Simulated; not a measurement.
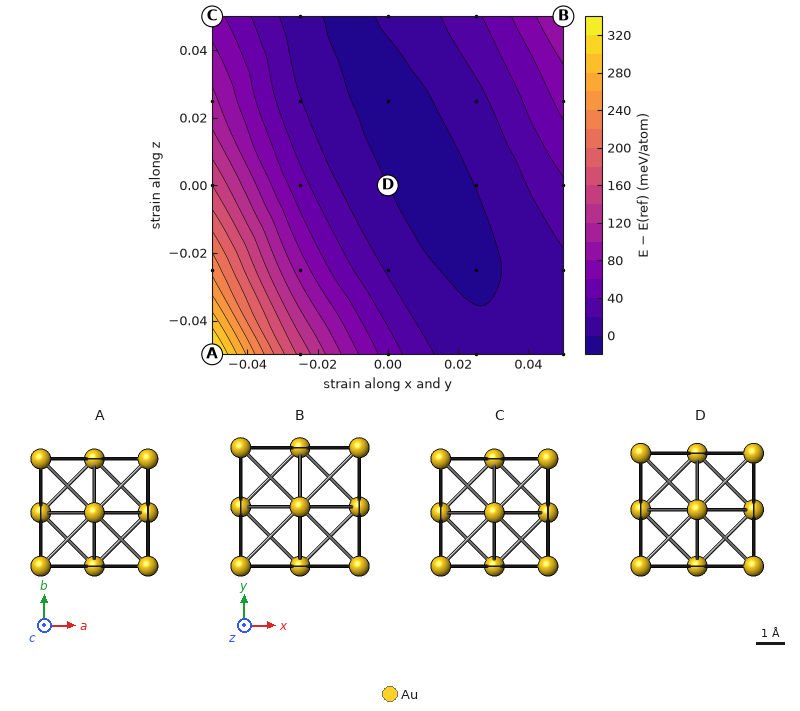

Energy scan for solid Au (Fm-3m), in which the cell is strained equally along x and y and separately along z, with the atoms kept at their fractional coordinates. x, y and z are the Cartesian axes of the input. The map is interpolated between the computed points (dots). The lettered frames are marked on it. A ball-and-stick model of the conventional cell (4 times the calculation's cell), seen along the c axis. Lengths and directions refer to the drawn axes.

Computed with an electronic-structure code, DFT r2SCAN, scalar-relativistic, plane waves, PAW. Set-up: plane-wave cutoff 500 eV; k-point mesh 20 × 20 × 20; occupations gaussian; smearing width 0.15 eV; no spin polarisation. Energies (free energies at the smearing named) are counted from the cell as listed in its source, which wasn't relaxed.

> Where is the lowest point of the map, and what else does it tell?

In pairs of (strain along x and y; strain along z): the lowest computed point lies at (0.000, 0.025) (−5 meV/atom), the highest at (−0.050, −0.050) (333 meV/atom). The valley is tilted: raising the in-plane strain is made harder by raising the strain along z. Over the ranges scanned the energy rises more along the first axis, the in-plane strain. The pressure runs from −13.0 GPa at (0.050, 0.050) to 46.1 GPa at (−0.050, −0.050). The frames lie at A (−0.050, −0.050): 333 meV/atom, B (0.050, 0.050): 101 meV/atom, C (−0.050, 0.050): 69 meV/atom, D (0.000, 0.000): 0 meV/atom.

Run times: 25 of the runs behind this (r2SCAN single point) needed 5.2 to 17 s of wall time each (median 12 s), on one thread of Intel Xeon Platinum 8488C (Sapphire Rapids). Launch command: `dft run input.yaml --threads 1 --pin off --max-ram 2560MiB --backend cpu --events-out ev --progress --plain --runs-dir out`. The hosts were shared, so the times are rough. The program was a development build.
